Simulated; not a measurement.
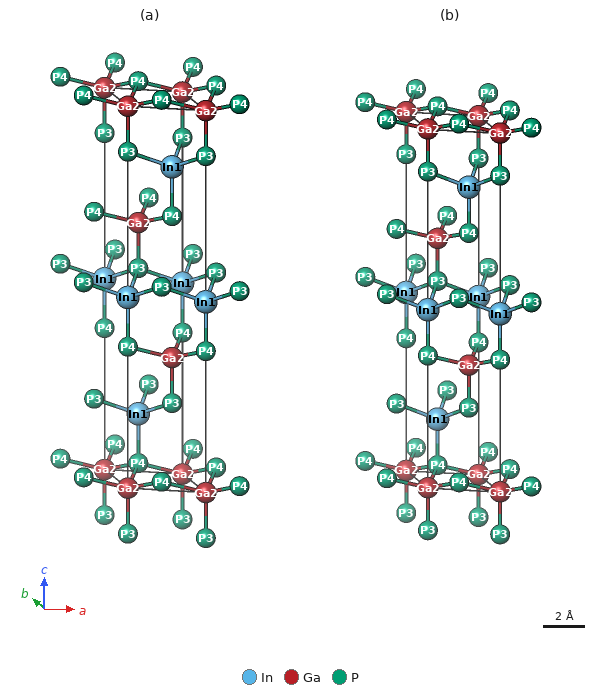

Left: solid InGaP$_{2}$ (set up in R3m). Right: the same structure after one change, at the same scale. Style: ball-and-stick. Shown: the conventional cell (3 times the calculation's cell), slightly off an axis. Lengths and directions refer to the drawn axes.

Computed with DFT PBEsol, scalar-relativistic, plane waves, PAW. Set-up: plane-wave cutoff 420 eV; k-point mesh 12 × 12 × 12; occupations gaussian; smearing width 0.02 eV; no spin polarisation.

The crystal is put under a hydrostatic pressure of 25 GPa. Cell and atoms are relaxed at that pressure.

Question: And its effect?

Answer: The energy rises by 281 meV per atom. The pressure goes from 0.0 to 25.0 GPa. The gap on the k-mesh: 0.66 eV before, 0.74 eV after. Cell: a = b 3.999 → 3.709 Å (−7.3 %), c 19.686 → 18.491 Å (−6.1 %). Volume −19.2 %. The atom that moves furthest relative to the cell is In1 (0.039 Å along −c). Largest moves by element: In 0.039 Å, P 0.032 Å, Ga 0.023 Å. Some distances before and after: Ga–P 2.420 → 2.236 Å, In–P 2.542 → 2.365 Å, Ga–P 2.348 → 2.197 Å, In–P 2.495 → 2.346 Å. The space group stays R3m (No. 160).

Of two of the runs behind this (inputs of 4 atoms), the shorter took 91 s of wall time and the longer 2.8 min, on one thread of Arm Neoverse V2 or Intel Xeon 6975P-C (Granite Rapids). For example: PBEsol cell relaxation, 2.8 min. The hosts were shared, and the program was a development build.
